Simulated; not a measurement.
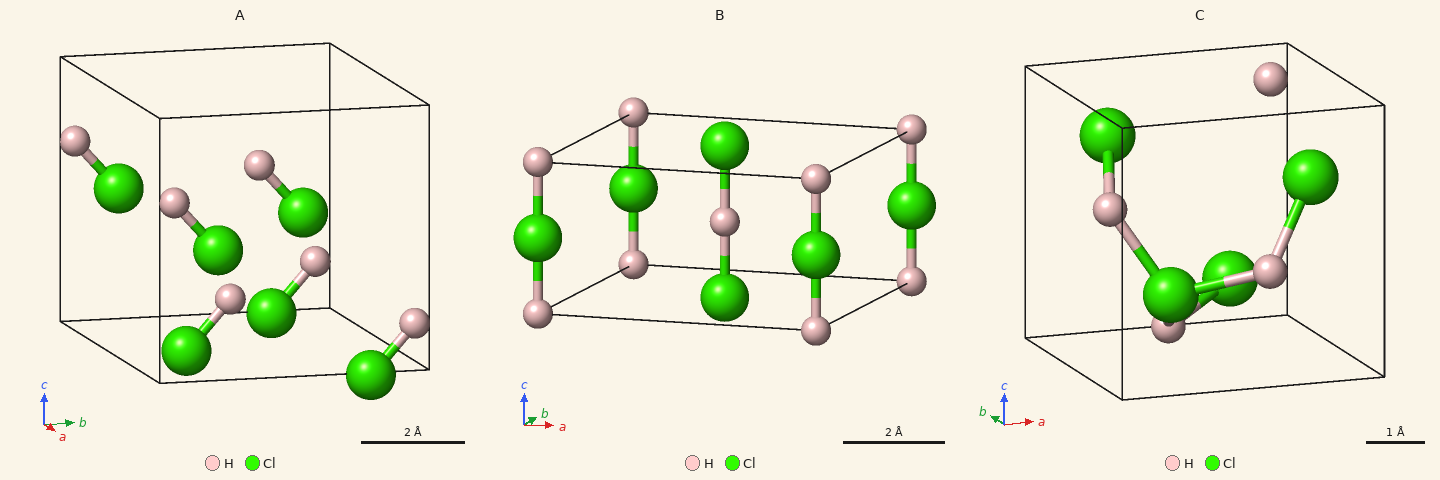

Three structures of HCl, each relaxed to rest (conventional cells in solid outline, small ones repeated, each panel with its own scale). Method: DFT PBE, scalar-relativistic, plane waves, PAW, without spin polarisation.

> Give the type and space group of each panel.

A: 8 atoms a cell on a base-centred orthorhombic lattice, Cmc2_1; B: 4 atoms a cell on a body-centred tetragonal lattice, I4/mmm; C: 8 atoms a cell on a primitive cubic lattice, P2_13.

> Rank them by energy, lowest first.

A, then B (+318 meV/atom) and C (+518 meV/atom), energies at zero smearing.

> Collect the results in a table.

| panel | structure | E − E(lowest) (meV/atom) | volume (Å³/atom) | gap (eV) |
| --- | --- | --- | --- | --- |
| A | Cmc2_1 | 0 | 25.1 | 5.96 |
| B | I4/mmm | 318 | 26.5 | 2.93 |
| C | P2_13 | 518 | 14.4 | 4.12 |

Some of these may be structure types tried for this composition rather than known phases, and the most stable form need not be among them. Gaps are taken on the k-mesh, the band path or extra points of each run.

Wall-clock times: PBE fixed-volume relaxation (2 atoms), 6.7 s on 4 threads; PBE cell relaxation (2 runs, 4 to 8 atoms), 33 to 82 s each on one thread. They ran on various Arm Neoverse processors. This isn't a like-for-like benchmark. The hosts were shared, and the program was a development build.
